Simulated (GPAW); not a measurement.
System: InTe (space group Fm-3m).

How it was computed, with GPAW 26.7.0: PAW DFT in plane waves, on a grid or in atomic orbitals, no spin polarisation; energies at scaled volumes of the given cell, shape and fractions fixed, counted from the fit's minimum, third-order Birch-Murnaghan fit. All runs: no spin polarisation.

k mesh 6×6×6; occupations Fermi–Dirac; smearing width 0.05 eV; wave cutoff 600 eV.

Settings that differ: PBEsol + D3(BJ): potentials PAW-data-sets-made-by gpaw-setup-for-the-functional; AM05: potentials PAW-data-sets-made-by gpaw-setup-for-the-functional; PBEsol: potentials PAW-data-sets-made-by gpaw-setup-for-the-functional; PBE + D4: potentials GPAW-PAW-data-sets-(gpaw-data-1.2.1); PBE: potentials PAW-data-sets-made-by gpaw-setup-for-the-functional.

Predict the energy against volume, with one curve for each functional. The cases: PBEsol + D3(BJ); AM05; PBEsol; PBE + D4; PBE.

The fitted equilibrium volumes, smallest first, are PBEsol + D3(BJ) 27.730, PBEsol 29.008, AM05 29.199, PBE + D4 29.360, PBE 30.966 Å³/atom. The fitted bulk moduli, smallest first, are PBE 36.5, AM05 44.4, PBE + D4 45.3, PBEsol 47.5, PBEsol + D3(BJ) 55.9 GPa.

PBEsol + D3(BJ):
```tsv
volume (Å³/atom)	energy (meV/atom)
27.46	0.45
28.05	0.63
28.63	4.78
29.22	12.39
29.80	23.02
30.39	36.22
30.97	51.67
```

AM05:
```tsv
volume (Å³/atom)	energy (meV/atom)
27.46	16.34
28.05	6.85
28.63	1.58
29.22	0.01
29.80	1.66
30.39	6.10
30.97	13.07
```

PBEsol:
```tsv
volume (Å³/atom)	energy (meV/atom)
27.46	13.74
28.05	5.06
28.63	0.73
29.22	0.22
29.80	3.05
30.39	8.77
30.97	17.04
```

PBE + D4:
```tsv
volume (Å³/atom)	energy (meV/atom)
27.46	20.14
28.05	9.19
28.63	2.69
29.22	0.08
29.80	0.91
30.39	4.70
30.97	11.04
```

PBE:
```tsv
volume (Å³/atom)	energy (meV/atom)
27.46	59.51
28.05	39.36
28.63	24.00
29.22	12.86
29.80	5.45
30.39	1.30
30.97	0.00
```

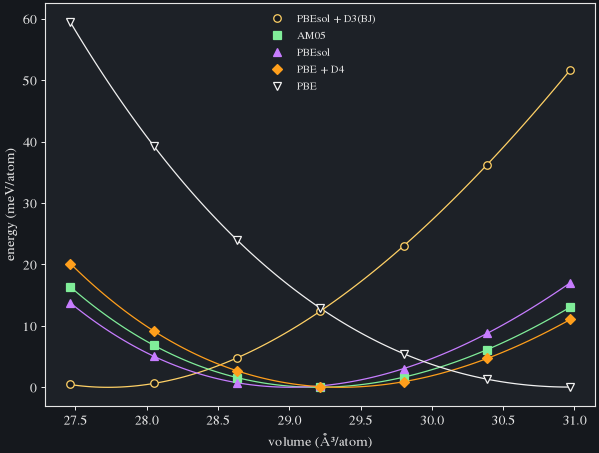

Limits of the calculation: the fit and the printed pressures may not fully agree, or the minimum may lie near the end of the range (PBE).

Wall times with 2 atoms in the input: PBEsol+D3(BJ) equation of state, 55 s; PBE+D4 equation of state, 56 s; AM05 equation of state, 61 s; PBE equation of state, 70 s; PBEsol equation of state, 73 s. They ran on one thread of various Arm Neoverse and Intel Xeon processors. This isn't a like-for-like benchmark. The hosts were shared, so the times are rough.
